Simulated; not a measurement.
Geometry relaxation of Rh

Rh (1 atom in the cell), computed with DFT r2SCAN, scalar-relativistic, plane waves, PAW, no spin polarisation.

The structure derives from a Materials Project entry.

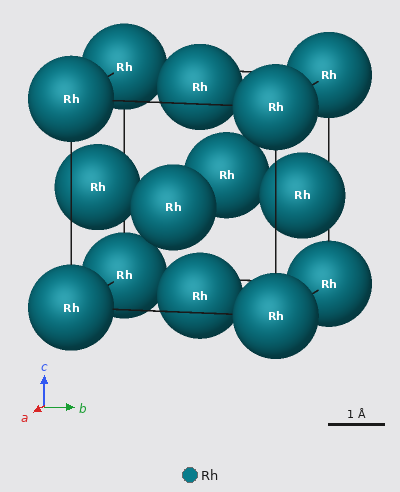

**Figure 1.** The input geometry (spheres-only view of the cell 4 times as large as that of the calculation, set on its symmetry axes, seen slightly off an axis).

Input file:
```yaml
crystal:
  lattice:
    - [0.0, 1.90298609, 1.90298609]
    - [1.90298609, 0.0, 1.90298609]
    - [1.90298609, 1.90298609, 0.0]
  atoms:
    - { symbol: Rh, position: [0.0, 0.0, 0.0] }
basis:
  ecutwfc: 500
kpoints:
  mp_grid: { grid: [18, 18, 18] }
hamiltonian:
  xc: r2scan
scf:
  occupations: { method: gaussian, width: 0.1 }
output:
  forces: true
  stress: true
  eigenvalues: true
  write_density: true
  write_potential: true
  elf: true
  volumetric_format: npy
relax:
  adjacent_minimum: "off"
  f_tol: 0.005
  max_steps: 80
  cell: { stress_tol: 0.05 }
```

Launch command:
```bash
dft run input.yaml --threads 8 --pin off --max-ram 20480MiB --backend cpu --events-out ev --progress --plain --runs-dir out
```

The program's output:
```
Engine: dft, x86_64-unknown-linux-gnu
Pseudopotentials: kind: paw
Pseudopotential: Rh, paw, valence charge 17, recommended cutoff 500 eV (meta_gga), Rh.paw
Functional definition: r2SCAN
  parameter k0 = 0.174
  parameter k1 = 0.065
  parameter a1 = 4.9479
  exchange = r2scan_x(k0 = k0, k1 = k1, a1 = a1)
  correlation = r2scan_c
Crystal: 1 atoms, lattice volume = 13.783 Å³
Basis set: ecut = 500 eV, 339 PW (Γ), exchange–correlation on 80×80×80 points (64 copies of the dense FFT grid, shifted against one another)
Bands: 13, of which v1, the nominal top of the filled ones, is band 9 counted from 1 (8 counted from 0)
Symmetry: 48 space group operations
Space group: Fm-3m (ITA 225), of the structure as read, at distance tolerance 2.4e-5 Å
k-points: 195 of 5832
Non-local potential: Rh, projectors of the file, l = 0: 3, l = 1: 2, l = 2: 2, l = 3: 1
PAW form: soft (Blöchl's): semilocal exchange-correlation on the pseudo side does not see the compensation charge
PAW frozen core: Rh, regenerated for the run's functional (the file was generated under x = pbe(κ = 0.804, μ = 0.2195149727645171), c = pbe(β = 0.06672455060314922))
PAW one-centre angular grid: Rh, 590 points (default); XC on 160 Gauss nodes
Initial density: superposition of atomic densities (neutral atoms: chi_scale 0, normalization atom), corrected by the library's trained network
Initial wavefunctions: pseudopotential atomic-orbital guess
Functional: x = r2scan, c = r2scan; τ floored in thin density (d = 2e-4 eV/Å³)
SCF iter   1: F=—  HF=-6415.264175 eV  |F-HF|=—  |Δ(HF+E_count)|=         —  Δρ=1.01e-2  dr2=3.74e-3  dr2_τ=9.70e-3  ethr=1.77e-3  ⟨swp⟩=5.3  Hψ=14400  notcnv=0
preconditioner: auto → none  [metal: Δε(μ)=0.017 eV  Ē_g=14.627 eV  σ=0.100 eV  W_gap=0.10  n_scr=0 (ndim 8)  ℏωp=30.0 eV  f_vac=0.000  D(μ)=1.37/eV (n_scr^D=14)]
SCF iter   2: F=—  HF=-6415.275145 eV  |F-HF|=—  |Δ(HF+E_count)|=   1.10e-2  Δρ=5.45e-3  dr2=1.21e-3  dr2_τ=1.79e-4  ethr=2.20e-5  ⟨swp⟩=2.0  Hψ=5783  notcnv=0  defer=59
SCF iter   3: F=—  HF=-6415.275506 eV  |F-HF|=—  |Δ(HF+E_count)|=   3.61e-4  Δρ=9.92e-4  dr2=1.34e-4  dr2_τ=1.40e-5  ethr=7.12e-6  ⟨swp⟩=2.3  Hψ=3579  notcnv=0  defer=59
SCF iter   4: F=—  HF=-6415.275491 eV  |F-HF|=—  |Δ(HF+E_count)|=   1.50e-5  Δρ=2.94e-4  dr2=4.38e-6  dr2_τ=3.10e-6  ethr=7.90e-7  ⟨swp⟩=2.7  Hψ=3915  notcnv=0  defer=59
SCF iter   5: F=—  HF=-6415.275494 eV  |F-HF|=—  |Δ(HF+E_count)|=   2.76e-6  Δρ=8.49e-5  dr2=3.33e-7  dr2_τ=7.39e-8  ethr=2.58e-8  ⟨swp⟩=2.9  Hψ=4457  notcnv=0  defer=59
SCF iter   6: F=-6415.275495 eV  HF=-6415.275495 eV  |F-HF|=1.11e-9  |Δ(HF+E_count)|=   7.88e-7  Δρ=1.10e-5  dr2=3.48e-9  dr2_τ=5.90e-9  ethr=5.88e-10  ⟨swp⟩=10.0  Hψ=17607  notcnv=0
SCF 1 converged in 6 iterations: F = -6415.275495 eV  dr2 = 3.48e-9
  greatest PAW one-centre occupation: 1.000 electrons in one spin orbital (limit 2), on the Rh atom at site 0 (counted from 0), in its partial waves of l = 0
relax step   1: F+E_penalty+E_count = -6415.27549462 eV  Δ(F+E_penalty+E_count) = +0.000e0 eV  max|allowed force component| = 0.000e0 eV/Å  Δτ_max = 0.0000 Å  P = -1.339 GPa  Ω = 13.783 Å³  (6 SCF iters, dr2 threshold 1.00e-7 eV, accepted)
Crystal: 1 atoms, lattice volume = 13.661 Å³
Basis set: ecut = 500 eV, 331 PW (Γ), exchange–correlation on 80×80×80 points (64 copies of the dense FFT grid, shifted against one another)
Initial density: handed on by an earlier stage of this run
Initial wavefunctions: those handed on with the density
iter 1 solved again at ethr=1.94e-6 eV; its pass at ethr=3.10e-3 eV (dr2=3.30e-4 eV) is discarded
SCF iter   1: F=—  HF=-6415.273059 eV  |F-HF|=—  |Δ(HF+E_count)|=         —  Δρ=1.55e-3  dr2=3.20e-4  dr2_τ=2.45e-3  ethr=1.94e-6  ⟨swp⟩=2.0  Hψ=17110  notcnv=0
preconditioner: auto → none  [metal: Δε(μ)=0.014 eV  Ē_g=14.725 eV  σ=0.100 eV  W_gap=0.08  n_scr=0 (ndim 8)  ℏωp=30.1 eV  f_vac=0.000  D(μ)=1.34/eV (n_scr^D=14)]
SCF iter   2: F=—  HF=-6415.275649 eV  |F-HF|=—  |Δ(HF+E_count)|=   2.59e-3  Δρ=1.25e-3  dr2=1.73e-4  dr2_τ=2.46e-5  ethr=1.88e-6  ⟨swp⟩=2.0  Hψ=3887  notcnv=0
SCF iter   3: F=—  HF=-6415.275600 eV  |F-HF|=—  |Δ(HF+E_count)|=   4.84e-5  Δρ=3.98e-4  dr2=1.38e-5  dr2_τ=1.75e-6  ethr=1.02e-6  ⟨swp⟩=2.3  Hψ=3594  notcnv=0
SCF iter   4: F=—  HF=-6415.275597 eV  |F-HF|=—  |Δ(HF+E_count)|=   3.03e-6  Δρ=1.74e-4  dr2=3.98e-6  dr2_τ=1.67e-7  ethr=8.12e-8  ⟨swp⟩=2.1  Hψ=3913  notcnv=0
SCF iter   5: F=—  HF=-6415.275597 eV  |F-HF|=—  |Δ(HF+E_count)|=   7.43e-7  Δρ=8.55e-5  dr2=9.61e-7  dr2_τ=2.74e-8  ethr=2.34e-8  ⟨swp⟩=1.2  Hψ=2726  notcnv=0
SCF iter   6: F=—  HF=-6415.275596 eV  |F-HF|=—  |Δ(HF+E_count)|=   1.91e-7  Δρ=3.85e-5  dr2=1.94e-7  dr2_τ=6.67e-9  ethr=5.66e-9  ⟨swp⟩=1.5  Hψ=2974  notcnv=0
SCF iter   7: F=-6415.275596 eV  HF=-6415.275596 eV  |F-HF|=3.37e-8  |Δ(HF+E_count)|=   3.76e-8  Δρ=1.94e-5  dr2=4.91e-8  dr2_τ=1.85e-9  ethr=5.88e-10  ⟨swp⟩=7.0  Hψ=12571  notcnv=0
SCF 2 converged in 7 iterations: F = -6415.275596 eV  dr2 = 4.91e-8
relax step   2: F+E_penalty+E_count = -6415.27559626 eV  Δ(F+E_penalty+E_count) = -1.016e-4 eV  max|allowed force component| = 0.000e0 eV/Å  Δτ_max = 0.0000 Å  P = +1.166 GPa  Ω = 13.661 Å³  energy of the carried Pulay correction = +2.733e-5 eV  (7 SCF iters, dr2 threshold 1.00e-7 eV, accepted)
Crystal: 1 atoms, lattice volume = 13.717 Å³
iter 1 solved again at ethr=4.16e-7 eV; its pass at ethr=3.10e-3 eV (dr2=7.07e-5 eV) is discarded
SCF iter   1: F=—  HF=-6415.275230 eV  |F-HF|=—  |Δ(HF+E_count)|=         —  Δρ=7.25e-4  dr2=7.06e-5  dr2_τ=5.32e-4  ethr=4.16e-7  ⟨swp⟩=2.0  Hψ=16644  notcnv=0
preconditioner: auto → none  [metal: Δε(μ)=0.012 eV  Ē_g=14.665 eV  σ=0.100 eV  W_gap=0.07  n_scr=0 (ndim 8)  ℏωp=30.1 eV  f_vac=0.000  D(μ)=1.37/eV (n_scr^D=14)]
SCF iter   2: F=—  HF=-6415.275799 eV  |F-HF|=—  |Δ(HF+E_count)|=   5.68e-4  Δρ=6.10e-4  dr2=4.19e-5  dr2_τ=5.76e-6  ethr=4.15e-7  ⟨swp⟩=2.0  Hψ=3878  notcnv=0
SCF iter   3: F=—  HF=-6415.275787 eV  |F-HF|=—  |Δ(HF+E_count)|=   1.19e-5  Δρ=2.00e-4  dr2=3.64e-6  dr2_τ=4.30e-7  ethr=2.46e-7  ⟨swp⟩=2.2  Hψ=3558  notcnv=0
SCF iter   4: F=—  HF=-6415.275786 eV  |F-HF|=—  |Δ(HF+E_count)|=   2.97e-7  Δρ=8.70e-5  dr2=9.94e-7  dr2_τ=4.25e-8  ethr=2.14e-8  ⟨swp⟩=2.1  Hψ=3913  notcnv=0
SCF iter   5: F=—  HF=-6415.275786 eV  |F-HF|=—  |Δ(HF+E_count)|=   1.86e-7  Δρ=4.35e-5  dr2=2.49e-7  dr2_τ=7.16e-9  ethr=5.85e-9  ⟨swp⟩=1.1  Hψ=2671  notcnv=0
SCF iter   6: F=-6415.275786 eV  HF=-6415.275786 eV  |F-HF|=3.51e-8  |Δ(HF+E_count)|=   4.96e-8  Δρ=1.97e-5  dr2=5.12e-8  dr2_τ=1.78e-9  ethr=5.88e-10  ⟨swp⟩=7.0  Hψ=12585  notcnv=0
SCF 3 converged in 6 iterations: F = -6415.275786 eV  dr2 = 5.12e-8
relax step   3: F+E_penalty+E_count = -6415.27578613 eV  Δ(F+E_penalty+E_count) = -1.899e-4 eV  max|allowed force component| = 0.000e0 eV/Å  Δτ_max = 0.0000 Å  P = -0.011 GPa  Ω = 13.717 Å³  energy of the carried Pulay correction = +1.464e-5 eV  (6 SCF iters, dr2 threshold 1.00e-7 eV, accepted)
Initial wavefunctions: pseudopotential atomic-orbital guess (no wavefunctions were taken with the density)
iter 1 solved again at ethr=2.48e-8 eV; its pass at ethr=3.10e-3 eV (dr2=4.21e-6 eV) is discarded
SCF iter   1: F=—  HF=-6415.275771 eV  |F-HF|=—  |Δ(HF+E_count)|=         —  Δρ=2.25e-5  dr2=5.62e-8  dr2_τ=1.70e-8  ethr=2.48e-8  ⟨swp⟩=2.9  Hψ=21109  notcnv=0
preconditioner: auto → none  [metal: Δε(μ)=0.013 eV  Ē_g=14.669 eV  σ=0.100 eV  W_gap=0.07  n_scr=0 (ndim 8)  ℏωp=30.1 eV  f_vac=0.000  D(μ)=1.36/eV (n_scr^D=14)]
SCF iter   2: F=—  HF=-6415.275772 eV  |F-HF|=—  |Δ(HF+E_count)|=   3.13e-7  Δρ=7.60e-6  dr2=3.87e-9  dr2_τ=2.55e-9  ethr=3.30e-10  ⟨swp⟩=2.1  Hψ=3982  notcnv=0
SCF iter   3: F=—  HF=-6415.275772 eV  |F-HF|=—  |Δ(HF+E_count)|=  2.87e-10  Δρ=3.08e-6  dr2=2.50e-10  dr2_τ=1.97e-10  ethr=2.28e-11  ⟨swp⟩=2.2  Hψ=3563  notcnv=0
SCF iter   4: F=—  HF=-6415.275772 eV  |F-HF|=—  |Δ(HF+E_count)|=  2.99e-10  Δρ=3.97e-7  dr2=1.43e-11  dr2_τ=6.94e-12  ethr=1.47e-12  ⟨swp⟩=2.6  Hψ=4131  notcnv=0
SCF iter   5: F=-6415.275772 eV  HF=-6415.275772 eV  |F-HF|=2.73e-12  |Δ(HF+E_count)|=  2.73e-12  Δρ=1.32e-7  dr2=1.43e-12  dr2_τ=3.73e-13  ethr=1.00e-12  ⟨swp⟩=4.9  Hψ=9092  notcnv=0
SCF 4 converged in 5 iterations: F = -6415.275772 eV  dr2 = 1.43e-12
relax step   4: F+E_penalty+E_count = -6415.27577151 eV  Δ(F+E_penalty+E_count) = +1.462e-5 eV  max|allowed force component| = 0.000e0 eV/Å  Δτ_max = 0.0000 Å  P = -0.013 GPa  Ω = 13.717 Å³  stress off target by 1.30e-2 GPa  SCF on the basis re-selected at this cell (its energy is not comparable with the rows above)  (5 SCF iters)
```

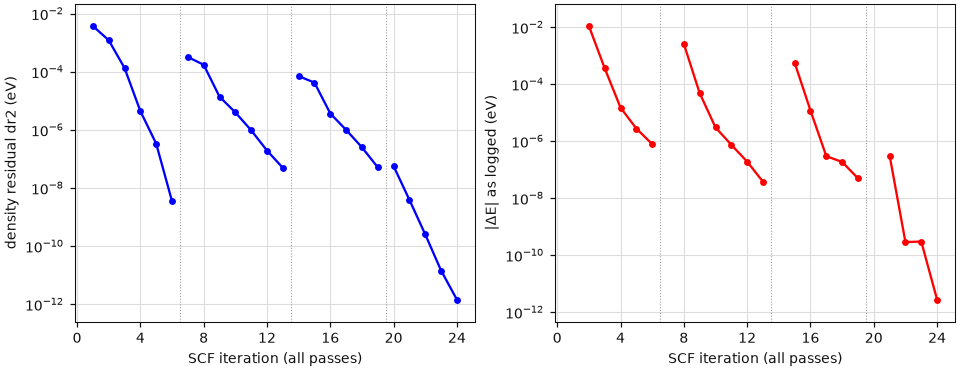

**Figure 2.** Convergence of the self-consistent field: density residual dr2 and size of the energy change against the SCF iteration. The dotted lines part the SCF passes of the relaxation: geometry steps, rejected trials and re-solves on a re-selected basis. The passes take 6, 7, 6 and 5 iterations.

```
basis re-selected at this cell: Δ(F+E_penalty+E_count) = +1.462e-5 eV, ΔP = -0.002 GPa vs the last step (what re-selecting the basis moved, of the pressure what is left beyond the Pulay correction that the steps carried, after the strain that the cell walked since its last selection, with what the two solves' SCF thresholds leave and, on support functions, any second-order correction that the steps lacked; it is no measure of the basis error at this ecutwfc). This SCF's stress stands 1.30e-2 GPa from its target on what of the cell is left free (relax.cell.stress_tol is 5.00e-2 GPa) and its largest allowed force component is 0.00e0 eV/Å (relax.f_tol is 5.00e-3 eV/Å): within both
SCF converged after 5 iterations
Free energy (F): -6415.275772 eV
Harris-Foulkes:  -6415.275772 eV  (|F-HF|=2.73e-12)
Internal energy: -6415.268964 eV  (E = F + TS)
E sigma→0 (E₀):  -6415.272368 eV
Entropy (-TS):   -0.006808 eV (-6.808 meV/atom)
Fermi energy:    22.274885 eV
--- Per-component energies (eV) ---
  E_band       = -101.580532
  E_kinetic    = 573.196301
  E_local      = -1561.165110  (includes V_loc(G=0)·N_el)
  E_nonlocal   = 355.303016
  E_hartree    = 549.347125
  E_xc         = -216.846432
  E_vxc        = -314.182312  (∫ρ·V_xc dr)
  E_paw        = -3604.185058  (= ΣΔE_a)
  E_vpaw       = -274.681173  (= ΣTr[D̂ρ^β])
  E_aug_tail   = 0.000687  (compensation charges beyond the density's cutoff)
  E_vtau       = 21.253756  (kinetic-family band-sum trace: ∫τ·v_τ [+ j·A + Jᵃ·Aᵃ] dr)
  E_ewald      = -2510.549533
  E_core_change = -0.369959  (= ΣΔE_core)
  E_smearing   = -0.006808  (= −TS)
  E_closure    = 0.000000  (closes the sum)
  Σ components = -6415.275772   (vs F -6415.275772, Δ=0.00e0)
--- Forces (eV/Å), atoms counted from 1 ---
  atom   1  Rh    -0.00000000    -0.00000000    -0.00000000
  max |Σ_I F_I| component: 4.93e-32 eV/Å
--- Stress (GPa, compression-positive) ---
       -0.012992      -0.000000      -0.000000
       -0.000000      -0.012992      -0.000000
       -0.000000      -0.000000      -0.012992
  P = ⅓ Tr σ = -0.0130 GPa (-0.130 kbar)
--- Band table (eV; the first three rows and the last of 195) ---
  k-point 0: bands = ["-58.8850", "-25.5187", "-25.5187", "-25.5187", "14.1041", "19.0880", "19.0880", "19.0880", "21.1887", "21.1887", "38.7460", "44.3950", "44.3950"]
  k-point 1: bands = ["-58.8812", "-25.5431", "-25.5220", "-25.5220", "14.2344", "19.0302", "19.1391", "19.1391", "21.1604", "21.1604", "38.9319", "43.7267", "44.5822"]
  k-point 2: bands = ["-58.8705", "-25.6130", "-25.5314", "-25.5314", "14.6076", "18.8862", "19.2720", "19.2720", "21.1006", "21.1006", "39.4300", "42.2970", "45.1267"]
  k-point 194: bands = ["-58.7197", "-26.0718", "-25.9936", "-25.8132", "17.0004", "17.8746", "18.8378", "21.0569", "23.3196", "31.6009", "33.1603", "34.1852", "35.5748"]
--- Relaxed structure (3 steps of the walk, 3 accepted, 1 SCFs on fresh bases) ---
  F+E_penalty+E_count = -6415.27577151 eV   max|allowed force component| = 0.000e0 eV/Å   (the final SCF, on the basis selected at the relaxed cell)
  cell:  # Å, volume = 13.7174 Å³
    - [-2.547686016447795e-35, 1.8999716998199612, 1.8999716998199612]
    - [1.8999716998199612, 1.6241498354854693e-34, 1.8999716998199612]
    - [1.8999716998199612, 1.8999716998199612, 1.4967655346630797e-34]
  atoms:
    - { symbol: Rh, position: [0.0, 0.0, 0.0] }
```

Trajectory as extended XYZ (Å, eV, eV/Å), 4 frames, from step=1 to step=4:
```
1
Lattice="0.0000 1.9030 1.9030 1.9030 0.0000 1.9030 1.9030 1.9030 0.0000" Properties=species:S:1:pos:R:3:forces:R:3 step=1 energy=-6415.27549 pressure_GPa=-1.34
Rh    0.0000    0.0000    0.0000    0.0000   0.0000   0.0000
1
Lattice="0.0000 1.8974 1.8974 1.8974 0.0000 1.8974 1.8974 1.8974 0.0000" Properties=species:S:1:pos:R:3:forces:R:3 step=2 energy=-6415.27560 pressure_GPa=1.17
Rh    0.0000    0.0000    0.0000    0.0000   0.0000   0.0000
1
Lattice="0.0000 1.9000 1.9000 1.9000 0.0000 1.9000 1.9000 1.9000 0.0000" Properties=species:S:1:pos:R:3:forces:R:3 step=3 energy=-6415.27579 pressure_GPa=-0.01
Rh    0.0000    0.0000    0.0000    0.0000   0.0000   0.0000
1
Lattice="0.0000 1.9000 1.9000 1.9000 0.0000 1.9000 1.9000 1.9000 0.0000" Properties=species:S:1:pos:R:3:forces:R:3 step=4 energy=-6415.27577 pressure_GPa=-0.01
Rh    0.0000    0.0000    0.0000    0.0000   0.0000   0.0000
```

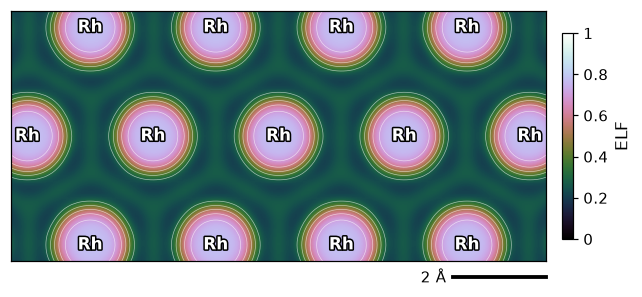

**Figure 3.** ELF on the (111) plane of the conventional cell. Atoms in the plane: Rh. Rh–Rh (2.69 Å): the ELF is about 0.25 at the midpoint (no shared electron pair). The strong features right at Rh lie inside the PAW spheres (semicore, d or f shells) and say nothing about bonding. The plotted fields are those of the smooth pseudo-waves, so they aren't physical inside the PAW spheres.

Results in brief:

```csv
quantity,value
outcome,converged
space group (tolerance 0.01 Å),Fm-3m (225)
electrons treated,17
free energy,−6415.2758 eV
Fermi energy,22.275 eV
gap on the k-point mesh,none (metallic)
pressure,−0.01 GPa
final volume,13.72 Å³
largest force (length of the vector) at the end,under 0.001 eV/Å
final cell,"a = 2.687 Å, b = 2.687 Å, c = 2.687 Å, α = 60.00°, β = 60.00°, γ = 60.00°"
hardware,"8 threads of AMD EPYC (Zen 3), 189 GiB of memory available, shared host"
wall time,15 s (CPU time 48 s)
peak memory,0.41 GiB
```
